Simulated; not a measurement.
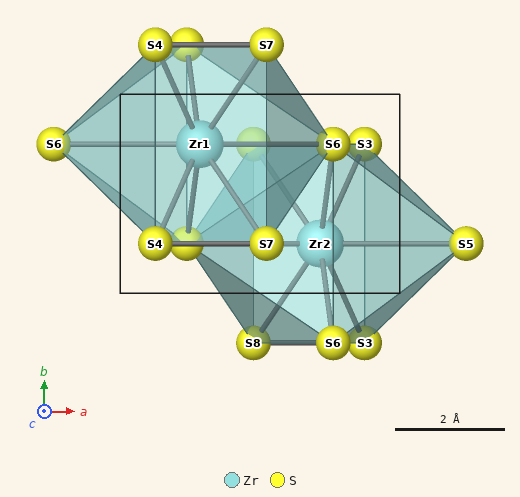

Fig. 1: The structure (polyhedral view of the cell of the calculation, along the c axis; polyhedra are completed across the faces of the cell; atoms are numbered from 1 in the order of the input).

# What a change does: single-point calculation on ZrS₃

System: ZrS₃ (8 atoms in the cell).
Method of run 1: DFT PBE, scalar-relativistic, plane waves, PAW, no spin polarisation.

The structure derives from a Materials Project entry. Text and figures count atoms from 1; the logs count them from 0 in places.

**Input, run 1**
```yaml
crystal:
  lattice:
    - [5.1784842734, 0.0, 0.0]
    - [0.0, 3.65162466, 0.0]
    - [-1.1882176588, 0.0, 9.120816197]
  atoms:
    - { symbol: Zr, position: [0.28475845, 0.75, 0.65178673] }
    - { symbol: Zr, position: [0.71524155, 0.25, 0.34821327] }
    - { symbol: S, position: [0.87426438, 0.75, 0.17590559] }
    - { symbol: S, position: [0.12573562, 0.25, 0.82409441] }
    - { symbol: S, position: [0.23786358, 0.25, 0.44720625] }
    - { symbol: S, position: [0.76213642, 0.75, 0.55279375] }
    - { symbol: S, position: [0.52338434, 0.25, 0.82381262] }
    - { symbol: S, position: [0.47661566, 0.75, 0.17618738] }
basis:
  ecutwfc: 420
kpoints:
  mp_grid: { grid: [1, 1, 1] }
hamiltonian:
  xc: pbe
scf:
  occupations: { method: gaussian, width: 0.02 }
output:
  forces: true
  stress: true
  eigenvalues: true
```

Launched with:
```bash
dft run input.yaml --threads 2 --pin off --max-ram 5120MiB --backend cpu --events-out ev --progress --plain --runs-dir out
```

Hardware: 2 threads of Intel Xeon @ 2.70GHz, 189 GiB of memory available, shared host.

**Output, shortened to warnings, some set-up lines, iterations and results (run 1)**
```
Basis set: ecut = 420 eV, 3389 PW (Γ), exchange–correlation on 72×50×128 points (8 copies of the dense FFT grid, shifted against one another)
Symmetry: 4 space group operations
k-points: 1
Initial density: superposition of atomic densities (neutral atoms: chi_scale 0, normalization atom), corrected by the library's trained network
[...]
SCF iter   1: F=—  HF=-13782.316955 eV  |F-HF|=—  |Δ(HF+E_count)|=         —  Δρ=2.38e-2  dr2=1.74e0  ethr=1.77e-3  ⟨swp⟩=6.0  Hψ=160  notcnv=0
SCF iter   2: F=—  HF=-13782.100382 eV  |F-HF|=—  |Δ(HF+E_count)|=   2.17e-1  Δρ=1.33e-2  dr2=3.79e-1  ethr=1.77e-3  ⟨swp⟩=2.0  Hψ=59  notcnv=0  defer=4
SCF iter   3: F=—  HF=-13782.139280 eV  |F-HF|=—  |Δ(HF+E_count)|=   3.89e-2  Δρ=4.24e-3  dr2=6.34e-2  ethr=6.32e-4  ⟨swp⟩=2.0  Hψ=51  notcnv=0  defer=1
SCF iter   4: F=—  HF=-13782.155932 eV  |F-HF|=—  |Δ(HF+E_count)|=   1.67e-2  Δρ=1.64e-3  dr2=9.87e-3  ethr=1.06e-4  ⟨swp⟩=2.0  Hψ=52  notcnv=0  defer=1
SCF iter   5: F=—  HF=-13782.157961 eV  |F-HF|=—  |Δ(HF+E_count)|=   2.03e-3  Δρ=5.74e-4  dr2=8.49e-4  ethr=1.64e-5  ⟨swp⟩=2.0  Hψ=52  notcnv=0  defer=1
SCF iter   6: F=—  HF=-13782.158251 eV  |F-HF|=—  |Δ(HF+E_count)|=   2.90e-4  Δρ=1.51e-4  dr2=4.01e-5  ethr=1.42e-6  ⟨swp⟩=2.0  Hψ=54  notcnv=0  defer=1
SCF iter   7: F=—  HF=-13782.158126 eV  |F-HF|=—  |Δ(HF+E_count)|=   1.25e-4  Δρ=2.94e-5  dr2=2.13e-6  ethr=6.69e-8  ⟨swp⟩=2.0  Hψ=55  notcnv=0  defer=1
SCF iter   8: F=—  HF=-13782.158130 eV  |F-HF|=—  |Δ(HF+E_count)|=   4.23e-6  Δρ=8.88e-6  dr2=2.19e-7  ethr=3.56e-9  ⟨swp⟩=2.0  Hψ=54  notcnv=0  defer=1
SCF iter   9: F=-13782.158130 eV  HF=-13782.158130 eV  |F-HF|=3.23e-9  |Δ(HF+E_count)|=   1.70e-7  Δρ=3.36e-6  dr2=3.26e-8  ethr=1.67e-10  ⟨swp⟩=11.0  Hψ=148  notcnv=0
SCF 1 converged in 9 iterations: F = -13782.158130 eV  dr2 = 3.26e-8
SCF converged after 9 iterations
Free energy (F): -13782.158130 eV
Harris-Foulkes:  -13782.158130 eV  (|F-HF|=3.23e-9)
Internal energy: -13782.158130 eV  (E = F + TS)
E sigma→0 (E₀):  -13782.158130 eV
Fermi energy:    7.871903 eV
--- Per-component energies (eV) ---
  E_band       = -302.664721
  E_kinetic    = 1329.332799
  E_local      = -3183.185737  (includes V_loc(G=0)·N_el)
  E_nonlocal   = 326.711471
  E_hartree    = 1163.954687
  E_xc         = -912.471869
  E_vxc        = -914.690335  (∫ρ·V_xc dr)
  E_paw        = -9508.978519  (= ΣΔE_a)
  E_vpaw       = -188.742220  (= ΣTr[D̂ρ^β])
  E_aug_tail   = 0.000059  (compensation charges beyond the density's cutoff)
  E_ewald      = -2997.521021
  E_smearing   = -0.000000  (= −TS)
  E_closure    = -0.000000  (closes the sum)
  Σ components = -13782.158130   (vs F -13782.158130, Δ=0.00e0)
--- Forces (eV/Å), atoms counted from 1 ---
  atom   1  Zr    -0.08479317     0.00000000     2.33868210
  atom   2  Zr     0.08479317     0.00000000    -2.33868210
  atom   3  S      1.09598645     0.00000000     1.10854825
  atom   4  S     -1.09598645     0.00000000    -1.10854825
  atom   5  S     -0.04592438     0.00000000     1.24274169
  atom   6  S      0.04592438     0.00000000    -1.24274169
  atom   7  S      1.10968627     0.00000000    -1.14350784
  atom   8  S     -1.10968627     0.00000000     1.14350784
  max |Σ_I F_I| component: 2.22e-16 eV/Å
--- Stress (GPa, compression-positive) ---
       -3.147918       0.000000       0.207985
        0.000000      35.311736      -0.000000
        0.207985      -0.000000      -4.317652
  P = ⅓ Tr σ = 9.2821 GPa (92.821 kbar)
```

For run 2 the input was changed thus:
```diff
-  mp_grid: { grid: [1, 1, 1] }
+  mp_grid: { grid: [4, 4, 2] }
```

Predict how the results change.

The free energy of run 2 is 959.7 meV per atom lower, which measures how much it depends on this numerical setting. The pressure goes from 9.28 to 1.06 GPa. The largest force goes from 2.340 to 0.364 eV/Å. The SCF takes 7 iterations against 9. The irreducible k-points go from 1 to 18.

**Output, shortened to warnings, some set-up lines, iterations and results (run 2)**
```
Basis set: ecut = 420 eV, 3389 PW (Γ), exchange–correlation on 72×50×128 points (8 copies of the dense FFT grid, shifted against one another)
Symmetry: 4 space group operations
k-points: 18 of 32
Initial density: superposition of atomic densities (neutral atoms: chi_scale 0, normalization atom), corrected by the library's trained network
[...]
SCF iter   1: F=—  HF=-13789.843400 eV  |F-HF|=—  |Δ(HF+E_count)|=         —  Δρ=4.66e-3  dr2=9.34e-2  ethr=1.77e-3  ⟨swp⟩=6.1  Hψ=2968  notcnv=0
SCF iter   2: F=—  HF=-13789.833813 eV  |F-HF|=—  |Δ(HF+E_count)|=   9.59e-3  Δρ=2.31e-3  dr2=1.14e-2  ethr=1.56e-4  ⟨swp⟩=2.2  Hψ=928  notcnv=0  defer=49
SCF iter   3: F=—  HF=-13789.835409 eV  |F-HF|=—  |Δ(HF+E_count)|=   1.60e-3  Δρ=8.88e-4  dr2=1.79e-3  ethr=1.89e-5  ⟨swp⟩=2.4  Hψ=1048  notcnv=0  defer=13
SCF iter   4: F=—  HF=-13789.835828 eV  |F-HF|=—  |Δ(HF+E_count)|=   4.19e-4  Δρ=2.08e-4  dr2=1.30e-4  ethr=2.98e-6  ⟨swp⟩=2.0  Hψ=906  notcnv=0  defer=13
SCF iter   5: F=—  HF=-13789.835862 eV  |F-HF|=—  |Δ(HF+E_count)|=   3.37e-5  Δρ=8.07e-5  dr2=1.33e-5  ethr=2.16e-7  ⟨swp⟩=2.1  Hψ=949  notcnv=0  defer=13
SCF iter   6: F=—  HF=-13789.835712 eV  |F-HF|=—  |Δ(HF+E_count)|=   1.50e-4  Δρ=1.98e-5  dr2=9.42e-7  ethr=2.21e-8  ⟨swp⟩=2.0  Hψ=995  notcnv=0  defer=13
SCF iter   7: F=-13789.835713 eV  HF=-13789.835713 eV  |F-HF|=7.62e-8  |Δ(HF+E_count)|=   1.28e-6  Δρ=4.72e-6  dr2=6.37e-8  ethr=1.67e-10  ⟨swp⟩=8.4  Hψ=3050  notcnv=0
SCF 1 converged in 7 iterations: F = -13789.835713 eV  dr2 = 6.37e-8
SCF converged after 7 iterations
Free energy (F): -13789.835713 eV
Harris-Foulkes:  -13789.835713 eV  (|F-HF|=7.62e-8)
Internal energy: -13789.835713 eV  (E = F + TS)
E sigma→0 (E₀):  -13789.835713 eV
Fermi energy:    7.542244 eV
--- Per-component energies (eV) ---
  E_band       = -324.378919
  E_kinetic    = 1308.818330
  E_local      = -3161.234502  (includes V_loc(G=0)·N_el)
  E_nonlocal   = 327.753500
  E_hartree    = 1149.315193
  E_xc         = -908.521333
  E_vxc        = -909.723926  (∫ρ·V_xc dr)
  E_paw        = -9508.445938  (= ΣΔE_a)
  E_vpaw       = -188.617423  (= ΣTr[D̂ρ^β])
  E_aug_tail   = 0.000058  (compensation charges beyond the density's cutoff)
  E_ewald      = -2997.521021
  E_smearing   = -0.000000  (= −TS)
  E_closure    = 0.000000  (closes the sum)
  Σ components = -13789.835713   (vs F -13789.835713, Δ=0.00e0)
--- Forces (eV/Å), atoms counted from 1 ---
  atom   1  Zr    -0.00159064     0.00000000    -0.05716092
  atom   2  Zr     0.00159064     0.00000000     0.05716092
  atom   3  S      0.36311958     0.00000000     0.02602648
  atom   4  S     -0.36311958     0.00000000    -0.02602648
  atom   5  S     -0.00079551     0.00000000    -0.05656276
  atom   6  S      0.00079551     0.00000000     0.05656276
  atom   7  S      0.36034531     0.00000000    -0.03952865
  atom   8  S     -0.36034531     0.00000000     0.03952865
  max |Σ_I F_I| component: 5.55e-17 eV/Å
--- Stress (GPa, compression-positive) ---
        1.706348       0.000000       0.032381
        0.000000       0.746520      -0.000000
        0.032381      -0.000000       0.714305
  P = ⅓ Tr σ = 1.0557 GPa (10.557 kbar)
```

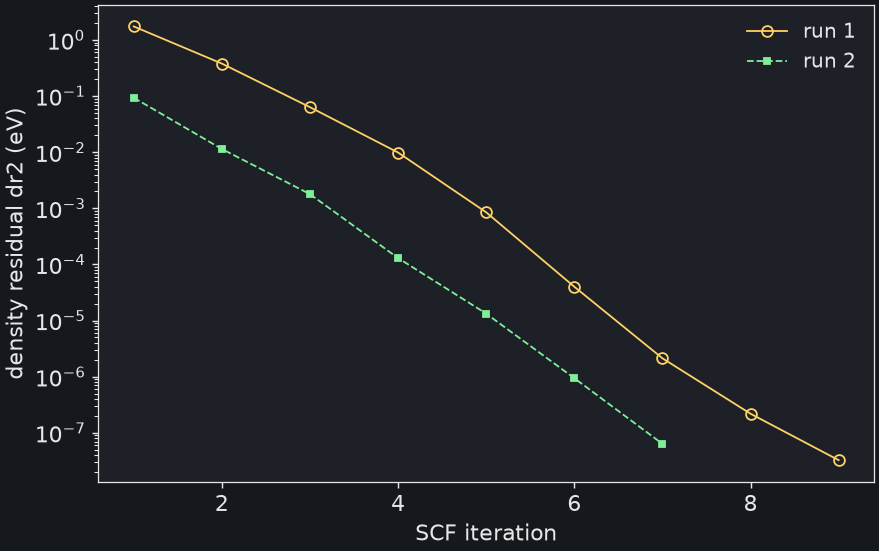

Fig. 2: Convergence of the two runs: density residual dr2 against the SCF iteration. Run 1 takes 9 iterations in all, and run 2 takes 7.

**The two runs side by side**

```csv
quantity,run 1,run 2
outcome,converged,converged
free energy per atom (eV),−1722.7698,−1723.7295
gap on the mesh (eV),1.11,1.14
pressure (GPa),9.28,1.06
largest force (eV/Å),2.340,0.364
SCF iterations,9,7
irreducible k-points,1,18
plane waves at Γ,3389,3389
wall time (shared host),1.1 s,4.6 s
```

For run 1: The k-point mesh may be coarse for a cell of this size, so the results may not be converged.
